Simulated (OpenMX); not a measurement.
## Energy of K along an even scaling of the cell

System: K (1 atom in the cell).
Method: Kohn-Sham DFT of a periodic cell, PBE, OpenMX 2013 PBE set, no spin polarisation (OpenMX 3.8.5).

The 7 runs differ only in the geometry, by an even scaling of the cell at fixed fractional positions. The structure derives from a Materials Project entry.

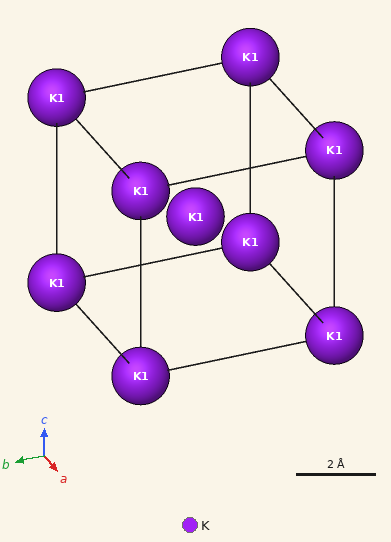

Figure 1. The structure of run 4 (ball-and-stick view of the cell 2 times as large as that of the calculation, set on its symmetry axes, seen at an oblique angle; atoms are numbered from 1 in the order of the input).

**Input of run 4**
```
System.CurrrentDirectory             ./
System.Name                          K
DATA.PATH                            ./DFT_DATA13
level.of.stdout                      1
level.of.fileout                     0
Species.Number                       1
<Definition.of.Atomic.Species
  K   K10.0-s3p2d1           K_PBE13
Definition.of.Atomic.Species>

Atoms.Number                         1
Atoms.SpeciesAndCoordinates.Unit     FRAC
<Atoms.SpeciesAndCoordinates
    1  K     0.0000000000    0.0000000000    0.0000000000   4.500  4.500
Atoms.SpeciesAndCoordinates>

Atoms.UnitVectors.Unit               Ang
<Atoms.UnitVectors
    -2.6975585167    2.6975585167    2.6975585167
     2.6975585167   -2.6975585167    2.6975585167
     2.6975585167    2.6975585167   -2.6975585167
Atoms.UnitVectors>

scf.XcType                           GGA-PBE
scf.SpinPolarization                 off
scf.ElectronicTemperature            580.226
scf.energycutoff                     260.0
scf.maxIter                          100
scf.EigenvalueSolver                 band
scf.Kgrid                            7 7 7
scf.Mixing.Type                      rmm-diisk
scf.Init.Mixing.Weight               0.05
scf.Min.Mixing.Weight                0.001
scf.Max.Mixing.Weight                0.3
scf.Mixing.History                   25
scf.Mixing.StartPulay                8
scf.criterion                        1.0e-8
scf.stress.tensor                    on
MD.Type                              nomd
```

Command:
```bash
openmx K.dat -nt 1 > K.std
```

Lattice vectors (Å) and fractional positions of run 4:
```
  -2.697559    2.697559    2.697559
   2.697559   -2.697559    2.697559
   2.697559    2.697559   -2.697559
K   0.000000  0.000000  0.000000
```

Run 3 has the same physical settings and fractional positions; its lattice vectors (Å) are:
```
  -2.679454    2.679454    2.679454
   2.679454   -2.679454    2.679454
   2.679454    2.679454   -2.679454
```

**Results, with one run withheld**

```csv
run,volume per atom (Å³),"free energy per atom, from the lowest run given (meV)"
1,73.807,0.00
2,75.378,0.32
3,76.948,?
4,78.519,2.68
5,80.089,4.88
6,81.659,7.53
7,83.230,10.65
```

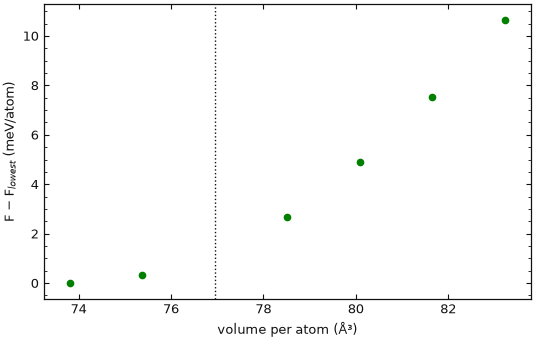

Figure 2. Free energy per atom of the runs given; the dotted line marks run 3.

Fit the runs given and predict run 3.

A cubic polynomial in V^(−2/3) (the Birch–Murnaghan form), fitted to the 6 runs given, misses them by at most 0.06 meV per atom. With x = V^(−2/3) − 0.05447 Å⁻², it reads F = 2.9084 − 2598.6 x + 6.0503e+05 x² − 9.8723e+06 x³ (meV per atom). At run 3 it gives 1.20 meV per atom, and the run itself gives 1.19. The fit has its minimum at 73.981 Å³ per atom, where V d²F/dV² gives 3.33 GPa: the bulk modulus at this level, since symmetry fixes the shape and the positions.

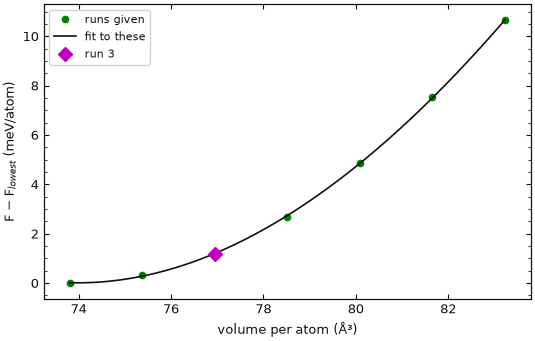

Figure 3. The fit and the withheld run.

**Some lines of the output (run 3)**
```
[...]
  Cell_Volume =    519.272349266147 (Bohr^3)
        Total energy (Hartree) at MD = 1
   kloop=0
   kloop=1
   kloop=171
```

Notes: With a small basis of atomic orbitals these values can differ much from converged plane-wave results.

Run times: 7 timed runs behind this (PBE single point) took 25 to 30 s of wall time each (median 26 s), on one thread of Arm Neoverse N1. The hosts were shared with other jobs.
